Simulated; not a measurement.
A series of calculations on BN

**1. Scan**

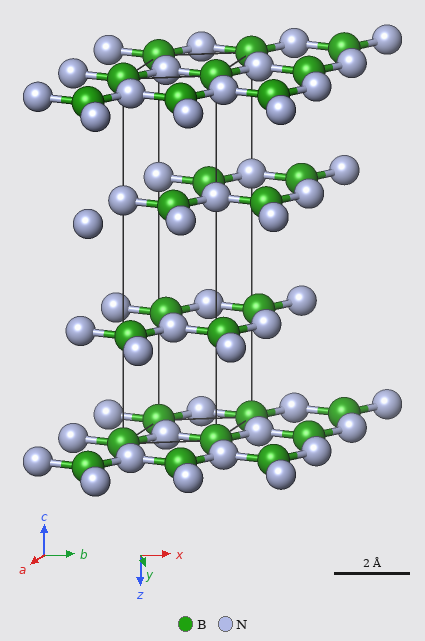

A scan of solid BN (R3m): the cell is strained along x alone, with the atoms kept at their fractional coordinates. x, y and z are the Cartesian axes of the input. The picture shows the reference cell. The picture is a ball-and-stick view of the conventional cell (3 times the calculation's cell), repeated 2 × 2 × 1 with one cell outlined, seen slightly off an axis. Lengths and directions refer to the drawn axes.

Theory: DFT LDA, scalar-relativistic, plane waves, PAW. (plane-wave cutoff 420 eV; k-point mesh 12 × 12 × 12; occupations gaussian; smearing width 0.05 eV; no spin polarisation). Energies (free energies at the smearing named) are counted from the cell as listed in its source, which wasn't relaxed.

```xyz
2
Lattice="1.2511 0.7223 3.3729 -1.2511 0.7223 3.3729 0.0000 -1.4447 3.3729" Properties=species:S:1:pos:R:3 pbc="T T T"
B     0.0000    0.0000   10.1155
N     0.0000    0.0000    3.3672
```

Question: Predict the energy profile (the strain: −0.1000, −0.0750, −0.0500, −0.0250, 0.0000, 0.0250, 0.0500, 0.0750, 0.0875, 0.1000).

Answer:
| strain | E − E(ref) (meV/atom) |
| --- | --- |
| −0.1000 | 282.3 |
| −0.0750 | 142.9 |
| −0.0500 | 53.9 |
| −0.0250 | 8.3 |
| 0.0000 | 0.0 |
| 0.0250 | 23.4 |
| 0.0500 | 73.8 |
| 0.0750 | 146.7 |
| 0.0875 | 190.4 |
| 0.1000 | 238.5 |

Of the computed points the lowest is at the strain 0.00, 0.0 meV/atom. The end points stand at 282.3 meV/atom (−0.10) and 238.5 meV/atom (0.10). The unrelaxed reference is under a pressure of −4.2 GPa, which tilts the curve. The distortion takes the space group from R3m to Cm. At the strain −0.10 the cell of the drawing goes a 2.502 → 2.442 Å, b 2.502 → 2.252 Å, γ 120.0° → 117.5°.

As a plot:

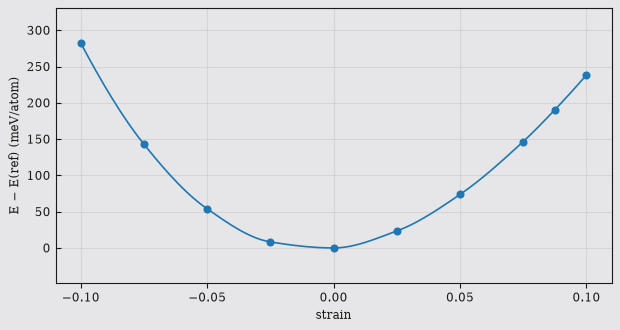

**2. Scan**

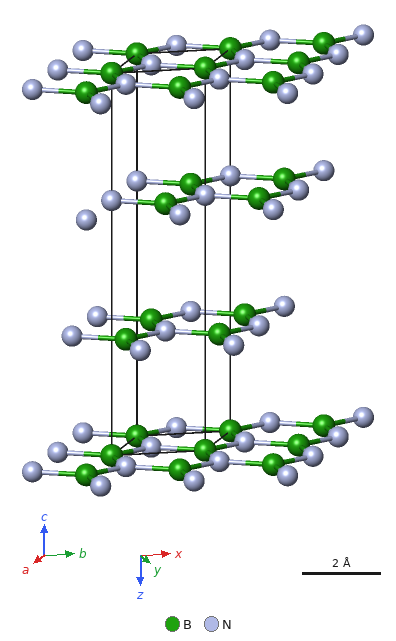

Energy scan for solid BN (R3m), in which the cell is strained equally along x and y and separately along z, with the atoms kept at their fractional coordinates. x, y and z are the Cartesian axes of the input. The picture shows the reference cell. The picture is a ball-and-stick view of the conventional cell (3 times the calculation's cell), repeated 2 × 2 × 1 with one cell outlined, seen slightly off an axis. Lengths and directions refer to the drawn axes.

These are results of DFT LDA, scalar-relativistic, plane waves, PAW, not measurements. Settings: plane-wave cutoff 420 eV; k-point mesh 12 × 12 × 12; occupations gaussian; smearing width 0.05 eV; no spin polarisation. Energies (free energies at the smearing named) are counted from the cell as listed in its source, which wasn't relaxed.

```xyz
2
Lattice="1.2511 0.7223 3.3729 -1.2511 0.7223 3.3729 0.0000 -1.4447 3.3729" Properties=species:S:1:pos:R:3 pbc="T T T"
B     0.0000    0.0000   10.1155
N     0.0000    0.0000    3.3672
```

Q: Predict the energy profile on a grid with rows −0.080, −0.040, 0.000, 0.040, 0.080 and columns −0.080, −0.040, 0.000, 0.040, 0.080 (strain along x and y; strain along z).

A: Rows: strain along x and y; columns: strain along z; values in meV/atom.

```
        −0.080  −0.040  0.000  0.040  0.080
−0.080     421     420    421    424    427
−0.040      80      79     80     82     86
 0.000       0      −1      0      3      6
 0.040     113     112    114    117    120
 0.080     366     366    368    371    375
```

In pairs of (strain along x and y; strain along z): the lowest computed point lies at (0.000, −0.040) (−1 meV/atom), the highest at (−0.080, 0.080) (427 meV/atom). The pressure runs from −45.1 GPa at (0.080, −0.080) to 86.7 GPa at (−0.080, −0.080).

**3. Vibrations**

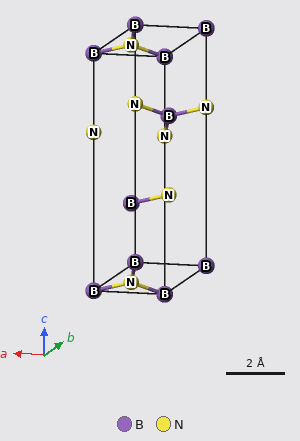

Lattice vibrations of crystalline BN relaxed at 2 GPa, space group R3m (No. 160), at the zone centre. A ball-and-stick model of the conventional cell (3 times the calculation's cell), seen from a free direction. Lengths and directions refer to the drawn axes.

The calculation used DFT PBEsol, scalar-relativistic, plane waves, PAW. (plane-wave cutoff 420 eV; k-point mesh 12 × 12 × 12; occupations fixed; target pressure 2 GPa; no spin polarisation)

Frequencies are those without the non-analytic (LO–TO) term.

> List the optical modes.

The calculation's cell holds 2 atoms, so there are 3 optical modes, in 2 levels. The optical modes span A₁ + E. No level is unstable.

```
level  symmetry  frequency (cm⁻¹)                    activity
    1        A₁               737  infrared- and Raman-active
    2         E              1372  infrared- and Raman-active
```

The displacement patterns (one member of each degenerate set):

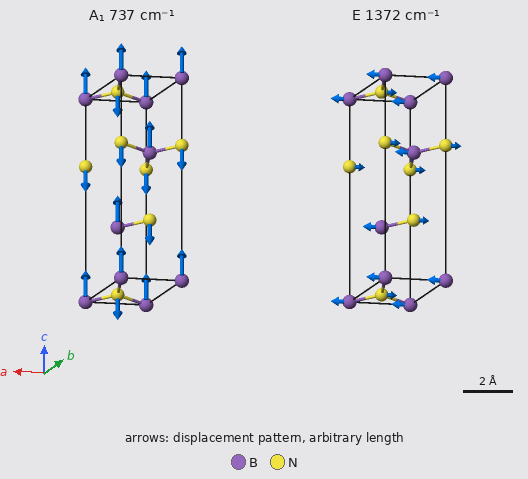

Wall-clock times, where recorded: LDA single point (34 runs, 2 atoms), 3.8 to 25 s each; PBEsol phonon run, 73 s. They ran on one thread of Intel Xeon at 2.5 GHz (Skylake/Cascade Lake). Launch command of the longest: `dft run input.yaml --threads 1 --pin off --max-ram 3072MiB --backend cpu --events-out ev --progress --plain --runs-dir out`. Each time covers all that its run computed. The hosts were shared, so the times are rough. The program was a development build.
